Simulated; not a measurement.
La$_{5}$Ni$_{3}$O$_{12}$ (cell with a defect)

Input file:

```
crystal:
  lattice:
    - [-3.8379645692, -3.8379645692, 0.0]
    - [-1.9189822846, -1.9189822846, 6.4219417104]
    - [-7.6759291385, 3.8379645692, 0.0]
  atoms:
    - { symbol: La, position: [0.9702658888, 0.7261348891, 0.3333333333] }
    - { symbol: La, position: [0.6369325555, 0.7261348891, 0.0] }
    - { symbol: La, position: [0.0297341112, 0.2738651109, 0.6666666667] }
    - { symbol: La, position: [0.6964007779, 0.2738651109, 0.3333333333] }
    - { symbol: La, position: [0.3630674445, 0.2738651109, 0.0] }
    - { symbol: Ni, position: [0.6666666667, 0.0, 0.6666666667], spin: 0.85 }
    - { symbol: Ni, position: [0.3333333333, 0.0, 0.3333333333], spin: 0.85 }
    - { symbol: Ni, position: [0.0, 0.0, 0.0], spin: 0.85 }
    - { symbol: O, position: [0.9841199429, 0.0037563627, 0.5104992689] }
    - { symbol: O, position: [0.6666666667, 0.0, 0.1666666667] }
    - { symbol: O, position: [0.3140036543, 0.0063784399, 0.8325060572] }
    - { symbol: O, position: [0.8243818736, 0.0041184799, 0.8376009913] }
    - { symbol: O, position: [0.5048680028, -0.013181129, 0.4998518207] }
    - { symbol: O, position: [0.1666666667, 0.0, 0.1666666667] }
    - { symbol: O, position: [0.4647773513, 0.3721100733, 0.670105815] }
    - { symbol: O, position: [0.1525997952, 0.3614670763, 0.3333333333] }
    - { symbol: O, position: [0.8192664619, 0.3614670763, 1.0] }
    - { symbol: O, position: [0.8317995212, 0.6509745016, 0.6640016314] }
    - { symbol: O, position: [0.507585641, 0.6310572862, 0.3337356903] }
    - { symbol: O, position: [0.1932315673, 0.6404130259, 0.9946276296] }
basis:
  ecutwfc: 420
  xc_grid: 2
kpoints:
  mp_grid: { grid: [5, 5, 5], shift: [0.0, 0.0, 0.0] }
hamiltonian:
  xc: pbe
scf:
  occupations: { method: gaussian, width: 0.05 }
  lower_state_search: "off"
output:
  forces: true
  stress: false
  eigenvalues: true
  populations: true
  write_density: true
  write_potential: true
  elf: true
  volumetric_format: npy
magnetization:
  spin_polarized: true
relax:
  adjacent_minimum: "off"
  f_tol: 0.03
  max_steps: 40
```

Run with:

```sh
dft run input.yaml --threads 8 --pin off --max-ram 14336MiB --backend cpu --events-out ev --progress --plain --runs-dir out
```

The fields are those of the run's last geometry, not of the input's.

Spin-polarised.

These are results of DFT PBE, scalar-relativistic, plane waves, PAW, not measurements.

The density is the valence pseudo-density of a PAW calculation; it isn't the true density close to the nuclei.

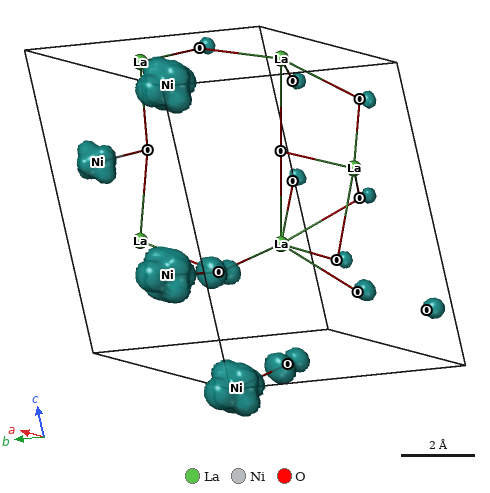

Figure 1. Isosurface of the spin density at +0.08 e/Å³ (teal), seen at an oblique angle. Sticks mark near contacts.

### Which atoms carry the moments, and with what signs?

The largest spin moments sit on Ni: +0.9 μB (×2) in one cell of 20 atoms, with smaller moments on other sites: Ni (up to +0.20 μB) and O (up to +0.12 μB): parallel moments (a ferromagnetic arrangement) in this solution. The cell of the calculation (20 atoms) carries 2.8 μB of net spin moment.

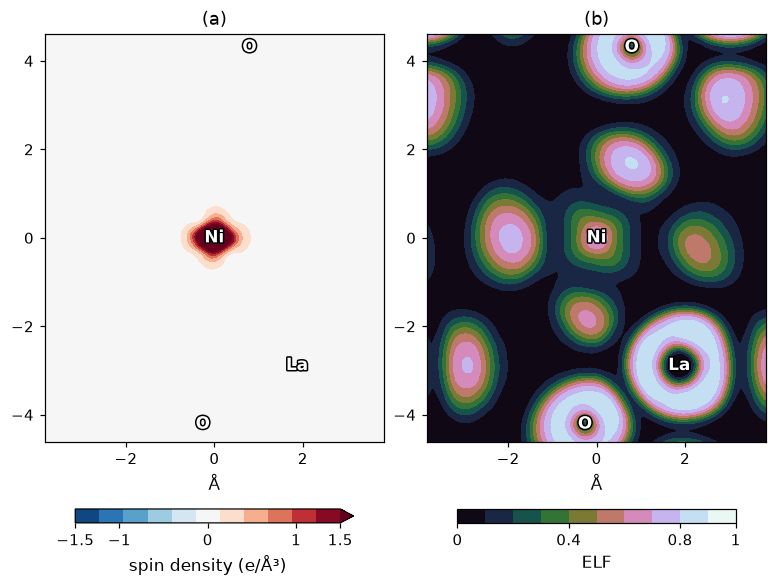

Figure 2. (a) magnetisation density (up minus down); (b) electron localisation function on the (101) plane of the calculation cell.

### What do the fields say about this system?

The plane passes through La, Ni and O nuclei.
Atoms just off the plane (O, 0.8 Å away) can leave unmarked features too.
La–O (2.51 Å): the ELF is about 0.20 at the midpoint; no localised pair shows between them.
The features right at La and Ni lie inside the PAW spheres, where the map follows smoothed inner orbitals and isn't to be read closely.

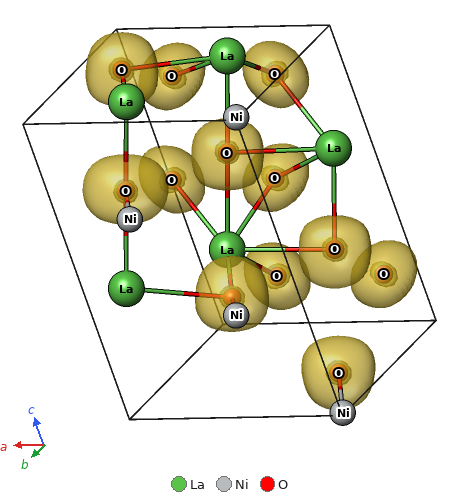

Figure 3. Isosurface of the electron localisation function at 0.65 (yellow), seen at an oblique angle. Core shells and regions of very low density are left out. Sticks mark near contacts.

### What do the ELF domains correspond to?

The surface consists of twelve regions wrapped around O (the valence shell of each), counted in one cell of 20 atoms. Any copies at cell faces, edges or corners count once. Along the contacts the grid gives the following. Ni–O (1.92 Å): the ELF peaks at about 0.75 in the valence shell of O, 0.6 Å from its nucleus, and is about 0.20 at the midpoint: no shared electron pair shows on this line. La–O (2.32 Å): the ELF is about 0.30 at the midpoint; no shared electron pair shows on this line.

### Does the calculation give a band gap?

It is gapless in this calculation (a metal or semimetal).

The PBE relaxation behind this (20 atoms in its input) took 10 min of wall time on 8 threads of Intel Xeon 6975P-C (Granite Rapids), with a peak memory of 3.8 GiB. The host was shared with other jobs. The program was a development build.
